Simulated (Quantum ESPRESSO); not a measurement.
**Geometry relaxation, with input and output: TaRu (part 2 of 2)**

The same run, continued: TaRu (Cmmm, 2 atoms in the cell); Kohn-Sham DFT of a periodic cell, PBEsol, GBRV 1.5 PBEsol, no spin polarisation (Quantum ESPRESSO 7.5); cutoff 761.92 eV, 7×7×5 k-mesh, fermi-dirac of 0.05 eV. The structure derives from a Materials Project entry.

Geometry of the input (Å; fractional positions):
```
1.6541  -2.3416  0.0000
1.6541  2.3416  0.0000
0.0000  0.0000  4.1624
Ta 0.5000  0.5000  0.5000
Ru 0.0000  0.0000  0.0000
```

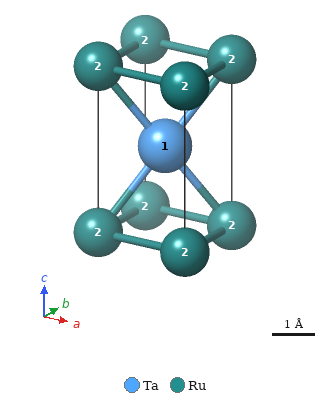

Fig. 1: The starting structure (ball-and-stick view of the cell of the calculation, seen slightly off an axis; atoms are numbered from 1 in the order of the input). An atom can appear more than once, as a periodic image.

### Log, continued
```
   -52.1078 -47.4064 -22.2176 -22.1699 -21.9359 -14.0055 -13.9569 -13.4945
    15.0388  15.9640  17.4698  17.9158  18.3808  19.0226  20.0005  21.0354
    23.0472  23.7600  24.1013  25.4007  32.8170  34.1219

          k = 0.3714 0.2624 0.0000 (  1533 PWs)   bands (ev):

   -52.0979 -47.3874 -22.2543 -22.1941 -21.9468 -14.2992 -13.9459 -13.5153
    16.0074  16.5997  17.4799  17.7920  18.6609  18.7635  19.7828  20.6069
    23.4059  23.6555  24.4759  28.4360  31.3520  33.0044

          k = 0.3714 0.2624 0.1378 (  1537 PWs)   bands (ev):

   -52.0978 -47.3873 -22.2606 -22.2007 -21.9478 -14.2860 -13.9322 -13.5110
    15.4771  16.0572  17.4185  17.8787  18.9351  19.4866  20.3085  20.7412
    23.4465  23.7097  24.6676  27.9314  30.4502  32.5877

          k = 0.3714 0.2624 0.2755 (  1526 PWs)   bands (ev):

   -52.0977 -47.3872 -22.2704 -22.2117 -21.9493 -14.2644 -13.9103 -13.5040
    15.0207  15.4297  17.1584  17.5560  19.9100  20.4030  20.9005  21.3579
    23.1449  24.3484  24.4107  26.5224  30.9600  32.1232

          k = 0.2476-0.0000 0.0000 (  1541 PWs)   bands (ev):

   -52.1145 -47.4168 -22.2245 -22.0935 -21.9412 -13.9723 -13.7808 -13.5837
    13.8349  16.3293  16.8911  18.2556  19.3046  19.5977  20.0041  20.5819
    21.4665  23.4440  24.5311  29.4717  30.1837  32.4129

          k = 0.2476-0.0000 0.1378 (  1534 PWs)   bands (ev):

   -52.1142 -47.4172 -22.2248 -22.0970 -21.9411 -13.9780 -13.7699 -13.5834
    14.1623  16.5402  16.9437  18.1308  18.6141  19.1658  20.1983  20.6598
    21.7293  23.4647  24.2657  28.2132  31.7919  33.0283

          k = 0.2476-0.0000 0.2755 (  1554 PWs)   bands (ev):

   -52.1138 -47.4178 -22.2239 -22.1041 -21.9409 -13.9821 -13.7575 -13.5830
    15.1052  16.6953  17.0972  17.5697  17.9337  18.0460  20.1676  21.2017
    22.8914  23.5143  23.9786  25.7584  34.4803  34.4928

          k = 0.3714 0.0875 0.0000 (  1537 PWs)   bands (ev):

   -52.1018 -47.3947 -22.2000 -22.1723 -21.9914 -14.0529 -13.9560 -13.6730
    15.3989  16.8802  17.5738  17.9385  18.6534  19.6505  19.8111  20.4825
    21.9928  23.2985  24.6656  28.4910  31.5391  31.6228

          k = 0.3714 0.0875 0.1378 (  1543 PWs)   bands (ev):

   -52.1018 -47.3947 -22.2067 -22.1781 -21.9918 -14.0409 -13.9432 -13.6693
    15.4196  16.7761  17.3076  18.0324  18.2138  19.0878  20.4781  20.9812
    22.3671  23.3882  24.6633  29.1436  29.6126  32.9144

          k = 0.3714 0.0875 0.2755 (  1532 PWs)   bands (ev):

   -52.1016 -47.3946 -22.2159 -22.1891 -21.9924 -14.0198 -13.9246 -13.6628
    15.5939  16.2876  17.1291  17.5291  18.3722  18.9550  20.4078  21.7098
    23.0986  23.8916  24.9747  27.0286  31.1577  33.0341

          k = 0.4952 0.1749 0.0000 (  1539 PWs)   bands (ev):

   -52.0931 -47.3783 -22.2491 -22.1872 -22.0026 -14.2839 -13.9317 -13.6648
    16.4639  17.0093  17.2411  17.6213  17.8424  19.0134  20.5360  21.3297
    23.0867  23.3417  24.8617  28.3640  31.1000  32.7534

          k = 0.4952 0.1749 0.1378 (  1531 PWs)   bands (ev):

   -52.0930 -47.3782 -22.2549 -22.1943 -22.0036 -14.2722 -13.9176 -13.6600
    15.9281  16.3619  17.1327  18.0205  18.4732  19.3656  20.2238  21.8048
    22.9763  23.8153  25.1716  28.0878  30.2002  32.2768

          k = 0.4952 0.1749 0.2755 (  1531 PWs)   bands (ev):

   -52.0929 -47.3780 -22.2643 -22.2058 -22.0051 -14.2536 -13.8946 -13.6520
    15.4664  15.7826  17.1232  17.6431  19.0571  20.0488  20.9917  21.8420
    22.7562  24.4520  25.4774  27.4358  30.1009  31.7592

          k =-0.2476-0.3498 0.0000 (  1535 PWs)   bands (ev):

   -52.0948 -47.3801 -22.2367 -22.1958 -21.9973 -14.2499 -13.9179 -13.6297
    16.0010  16.8315  17.0851  17.2451  17.5045  18.2731  21.3597  21.5936
    23.0334  23.8878  25.2223  28.6731  31.4514  32.7622

          k =-0.2476-0.3498 0.1378 (  1538 PWs)   bands (ev):

   -52.0946 -47.3803 -22.2412 -22.1970 -21.9974 -14.2435 -13.9159 -13.6277
    15.6488  16.3740  17.2695  17.5160  18.0835  19.0385  20.4469  21.6592
    22.8664  23.8892  25.6029  28.0430  30.4072  33.3212

          k =-0.2476-0.3498 0.2755 (  1532 PWs)   bands (ev):

   -52.0943 -47.3806 -22.2464 -22.2012 -21.9977 -14.2318 -13.9130 -13.6256
    15.4804  15.9076  17.4522  18.0612  18.3907  19.5290  20.5445  21.3336
    22.8178  24.2247  25.4366  25.8912  31.5131  32.2458

          k =-0.1238-0.2624 0.0000 (  1547 PWs)   bands (ev):

   -52.1057 -47.3987 -22.2192 -22.1371 -21.9867 -13.9609 -13.9251 -13.6077
    14.2549  16.0993  17.2755  17.6177  17.8993  18.4290  20.7669  21.9077
    22.7925  23.0444  25.0759  29.5364  30.8433  32.8478

          k =-0.1238-0.2624 0.1378 (  1549 PWs)   bands (ev):

   -52.1053 -47.3994 -22.2147 -22.1372 -21.9861 -13.9673 -13.9337 -13.6100
    14.5810  16.3999  17.1553  17.7211  17.9061  18.8925  20.7002  21.0906
    22.6839  23.0557  24.4030  27.2416  32.1900  34.7805

          k =-0.1238-0.2624 0.2755 (  1541 PWs)   bands (ev):

   -52.1046 -47.4005 -22.2063 -22.1384 -21.9852 -13.9720 -13.9526 -13.6144
    15.3487  16.3574  17.4545  18.1041  18.4429  19.2424  19.3974  20.6520
    22.4298  23.1391  23.6743  24.8733  33.6817  34.9130

          k =-0.0000-0.1749 0.0000 (  1563 PWs)   bands (ev):

   -52.1175 -47.4201 -22.2398 -22.0577 -21.9448 -13.9477 -13.6391 -13.5969
    13.0572  15.4650  17.5149  17.5210  18.4798  18.8875  20.9357  21.2341
    22.1992  23.0424  26.3185  26.6622  32.3951  34.1165

          k =-0.0000-0.1749 0.1378 (  1552 PWs)   bands (ev):

   -52.1170 -47.4210 -22.2308 -22.0560 -21.9449 -13.9734 -13.6458 -13.5961
    13.5236  15.7091  17.6486  17.9332  18.5282  18.6039  20.6962  20.7988
    21.9933  22.9739  24.9986  25.3894  33.2835  35.1651

          k =-0.0000-0.1749 0.2755 (  1542 PWs)   bands (ev):

   -52.1162 -47.4225 -22.2162 -22.0532 -21.9450 -14.0149 -13.6565 -13.5949
    14.6388  15.9180  17.9326  18.2383  18.8243  18.9530  19.4503  20.3494
    21.3922  22.7430  22.9377  24.4416  34.6270  36.8629

          k = 0.4952-0.0000 0.0000 (  1548 PWs)   bands (ev):

   -52.0909 -47.3743 -22.1843 -22.1789 -22.0966 -14.0232 -13.9932 -13.9247
    16.2830  17.1324  17.3141  17.5540  17.7303  20.6796  20.8565  21.2197
    22.0278  23.3008  24.6590  28.2747  29.8032  32.9826

          k = 0.4952-0.0000 0.1378 (  1535 PWs)   bands (ev):

   -52.0909 -47.3741 -22.1921 -22.1852 -22.0961 -14.0075 -13.9941 -13.9105
    16.3980  16.8045  17.0380  17.5503  18.0780  19.7622  21.0825  21.0986
    23.2097  23.2614  25.0587  28.6429  30.2893  30.7552

          k = 0.4952-0.0000 0.2755 (  1536 PWs)   bands (ev):

   -52.0908 -47.3739 -22.2030 -22.1968 -22.0953 -13.9955 -13.9813 -13.8883
    16.3541  16.7905  16.9905  17.1978  18.0789  19.1838  20.8703  22.0241
    22.8789  23.9097  26.3950  28.6245  29.7836  31.6801

          k = 0.6190 0.0875 0.0000 (  1543 PWs)   bands (ev):

   -52.0838 -47.3596 -22.2251 -22.1802 -22.1211 -14.2385 -13.9313 -13.8857
    16.1428  16.3268  16.4360  16.9445  18.3384  20.4690  22.2880  22.4791
    23.1530  23.5170  25.4758  27.8765  29.8607  32.8670

          k = 0.6190 0.0875 0.1378 (  1532 PWs)   bands (ev):

   -52.0837 -47.3597 -22.2284 -22.1828 -22.1213 -14.2368 -13.9319 -13.8777
    16.1063  16.2867  16.6951  17.5187  18.1627  20.3158  20.8562  22.3274
    23.0643  24.1613  26.6345  28.0141  29.7858  32.0485

          k = 0.6190 0.0875 0.2755 (  1533 PWs)   bands (ev):

   -52.0834 -47.3599 -22.2323 -22.1879 -22.1220 -14.2338 -13.9225 -13.8754
    16.3094  16.6045  17.2388  17.6372  17.9528  18.8216  21.1806  22.1219
    22.7722  24.3540  27.3082  28.9431  29.5579  30.9545

          k =-0.1238-0.4373 0.0000 (  1531 PWs)   bands (ev):

   -52.0860 -47.3619 -22.2126 -22.1909 -22.1114 -14.2258 -13.8685 -13.8570
    15.3904  15.7864  16.2078  16.7408  18.5357  20.0910  22.0303  22.8555
    23.1694  24.7723  25.4573  29.2990  30.3689  31.3983

          k =-0.1238-0.4373 0.1378 (  1538 PWs)   bands (ev):

   -52.0856 -47.3624 -22.2137 -22.1870 -22.1103 -14.2264 -13.8870 -13.8543
    15.6904  16.0422  16.3916  17.2204  18.2205  20.1926  21.1524  22.5144
    22.9755  24.1688  25.7859  28.0476  30.6873  31.8039

          k =-0.1238-0.4373 0.2755 (  1541 PWs)   bands (ev):

   -52.0851 -47.3632 -22.2134 -22.1825 -22.1089 -14.2271 -13.9023 -13.8648
    16.2981  16.7043  16.9640  17.5559  18.2604  19.1573  20.4611  21.9909
    22.3805  23.8837  25.8479  26.2252  31.9981  32.3805

          k = 0.0000-0.3498 0.0000 (  1540 PWs)   bands (ev):

   -52.0957 -47.3793 -22.2082 -22.1237 -22.1020 -14.0120 -13.8862 -13.8087
    14.6398  15.7294  16.7982  16.9006  18.3655  19.2757  21.3554  22.6896
    22.9261  23.0821  25.9895  29.1619  31.0899  32.1028

          k = 0.0000-0.3498 0.1378 (  1538 PWs)   bands (ev):

   -52.0953 -47.3800 -22.2016 -22.1218 -22.1018 -14.0123 -13.9068 -13.8160
    15.1062  16.0840  16.7764  17.3297  18.1738  19.3332  21.0462  21.9583
    22.9180  23.4295  24.5557  26.7885  32.9817  33.7008

          k = 0.0000-0.3498 0.2755 (  1536 PWs)   bands (ev):

   -52.0946 -47.3813 -22.1908 -22.1188 -22.1015 -14.0125 -13.9403 -13.8279
    16.0607  16.7286  17.0735  17.9027  18.3793  19.3632  19.4347  21.7670
    22.2233  22.9388  23.3840  25.2232  34.0541  35.1424

          k = 0.7428-0.0000 0.0000 (  1522 PWs)   bands (ev):

   -52.0772 -47.3454 -22.2256 -22.1871 -22.1784 -14.3220 -13.9831 -13.8424
    15.3711  15.4162  15.6035  16.5142  19.9029  22.0772  22.2794  23.5219
    24.2818  24.4261  26.7589  26.8421  30.1410  30.8377

          k = 0.7428-0.0000 0.1378 (  1525 PWs)   bands (ev):

   -52.0769 -47.3458 -22.2246 -22.1892 -22.1735 -14.3248 -13.9879 -13.8521
    15.6978  15.7701  15.8545  16.9948  19.1905  21.2684  21.7634  22.6254
    24.1340  24.4097  27.1678  28.4453  30.0664  30.7470

          k = 0.7428-0.0000 0.2755 (  1545 PWs)   bands (ev):

   -52.0764 -47.3465 -22.2230 -22.1871 -22.1711 -14.3295 -13.9922 -13.8713
    16.4959  16.5646  16.7849  17.7842  17.8720  19.1228  21.3572  21.6904
    23.1809  25.0245  28.3984  28.5767  29.7774  30.0472

          k =-0.0000-0.5247 0.0000 (  1518 PWs)   bands (ev):

   -52.0781 -47.3464 -22.2267 -22.1831 -22.1762 -14.3254 -13.9407 -13.8348
    14.9964  15.2325  15.5601  16.4542  20.3559  21.2218  22.2705  23.4241
    24.2461  25.7746  25.9863  29.0388  29.1618  30.0220

          k =-0.0000-0.5247 0.1378 (  1526 PWs)   bands (ev):

   -52.0777 -47.3470 -22.2258 -22.1779 -22.1741 -14.3282 -13.9486 -13.8529
    15.4731  15.5595  15.8356  16.9121  19.3741  21.2179  21.3692  23.6745
    23.7787  24.5486  26.1792  27.9453  29.9859  30.7761

          k =-0.0000-0.5247 0.2755 (  1542 PWs)   bands (ev):

   -52.0772 -47.3480 -22.2242 -22.1708 -22.1695 -14.3326 -13.9613 -13.8823
    16.3021  16.5403  16.5994  17.9035  18.0840  19.7317  20.8556  21.7765
    22.4859  25.7963  26.1174  26.8688  30.3690  32.3326

     the Fermi energy is    20.4917 ev

!    total energy              =    -336.01426955 Ry
     estimated scf accuracy    <          1.9E-10 Ry
     smearing contrib. (-TS)   =      -0.00176581 Ry
     internal energy E=F+TS    =    -336.01250374 Ry

     The total energy is F=E-TS. E is the sum of the following terms:
     one-electron contribution =     -60.01400039 Ry
     hartree contribution      =      47.16729564 Ry
     xc contribution           =     -67.75994949 Ry
     ewald contribution        =    -255.40584950 Ry

     convergence has been achieved in  10 iterations

     negative rho (up, down):  1.715E-01 0.000E+00

     Forces acting on atoms (cartesian axes, Ry/au):

     atom    1 type  1   force =     0.00000000    0.00000000    0.00000000
     atom    2 type  2   force =     0.00000000    0.00000000    0.00000000

     Total force =     0.000000     Total SCF correction =     0.000000

     Computing stress (Cartesian axis) and pressure

     negative rho (up, down):  1.715E-01 0.000E+00
          total   stress  (Ry/bohr**3)                   (kbar)     P=      -87.30
  -0.00048820  -0.00000000   0.00000000          -71.82       -0.00        0.00
   0.00000000  -0.00061439   0.00000000            0.00      -90.38        0.00
   0.00000000   0.00000000  -0.00067787            0.00        0.00      -99.72

     BFGS Geometry Optimization
     Energy error            =      0.0E+00 Ry
     Gradient error          =      0.0E+00 Ry/Bohr

     bfgs converged in   1 scf cycles and   0 bfgs steps
     (criteria: energy <  1.0E-05 Ry, force <  4.0E-04 Ry/Bohr)

     End of BFGS Geometry Optimization

     Final energy             =    -336.0142695466 Ry
Begin final coordinates

ATOMIC_POSITIONS (alat)
Ta               0.5769668835       -0.0000000000        0.7259380585
Ru               0.0000000000        0.0000000000        0.0000000000
End final coordinates

=------------------------------------------------------------------------------=
   JOB DONE.
=------------------------------------------------------------------------------=
```

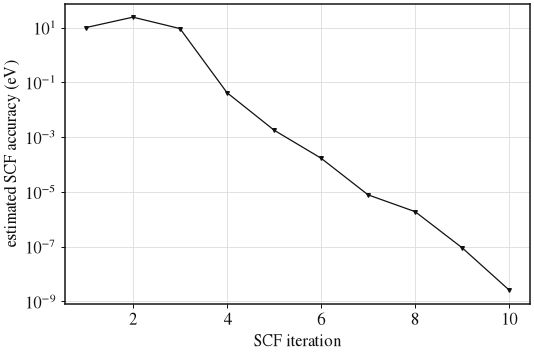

Fig. 2: Convergence of the self-consistent field: estimated SCF accuracy against the iteration. The field takes 10 iterations in all.

### Summary

```tsv
quantity	value
outcome	converged
space group (tolerance 0.01 Å)	Cmmm (65)
electrons treated	29
free energy	−4571.7070 eV
Fermi energy	20.492 eV
gap on the k-point mesh	none (metallic)
pressure	−8.73 GPa
final volume	32.24 Å³
largest force (length of the vector)	under 0.001 eV/Å
wall time	12 s (CPU time 23 s)
peak memory	0.36 GiB
```

### Notes

Notes on the run: negative rho. Points of doubt noted for this run: coarse mesh. Spin–orbit coupling is left out, which matters for Ta. The cell is under a tension of 8.7 GPa at this level, so it is not at its equilibrium volume.

Hardware: 2 MPI ranks of Intel Xeon 6975P-C (Granite Rapids). The host was shared with other jobs.
